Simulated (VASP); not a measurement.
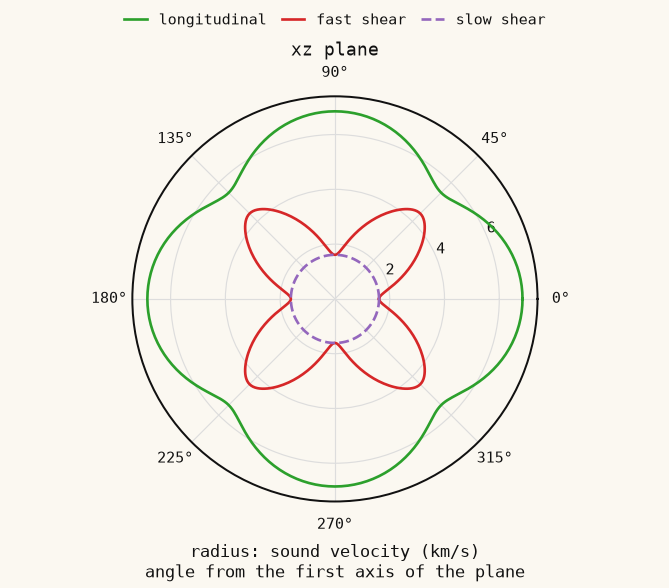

Plotted: sound velocities against the direction of travel in the xz plane, from the elastic constants and the density for YS, space group Fm-3m (No. 225).

Starting cell:
```yaml
crystal:
  lattice:
    - [0.00000, 2.72932, 2.72932]
    - [2.72932, 0.00000, 2.72932]
    - [2.72932, 2.72932, 0.00000]
  atoms:
    - { symbol: Y, position: [0.50000, 0.50000, 0.50000] }
    - { symbol: S, position: [0.00000, 0.00000, 0.00000] }
```

Calculation (VASP 6.6.1): plane-wave DFT, no spin polarisation; elastic constants in Voigt order on the axes of the given cell. Level: PBEsol.

- k mesh: 10×10×10
- occupations: Gaussian
- smearing width: 0.02 eV
- potentials: VASP PAW PBE potentials, recommended
- wave cutoff: 350 eV

Question: How fast does sound travel along the Cartesian axes?

Answer: Along x the longitudinal wave runs at 6.85 km/s and the transverse ones at 1.61 and 1.61 km/s, the same along y and z; along x + y they run at 5.48, 4.41 and 1.61 km/s (density 4.94 g/cm³).

Timing: the PBEsol single point behind this (2 atoms in its input) took 11 min of wall time on one MPI rank of AMD EPYC 7R43 (Zen 3). Launch command: `mpirun -np 1 vasp_std > vasp.out`. The host was shared, so the time is rough.
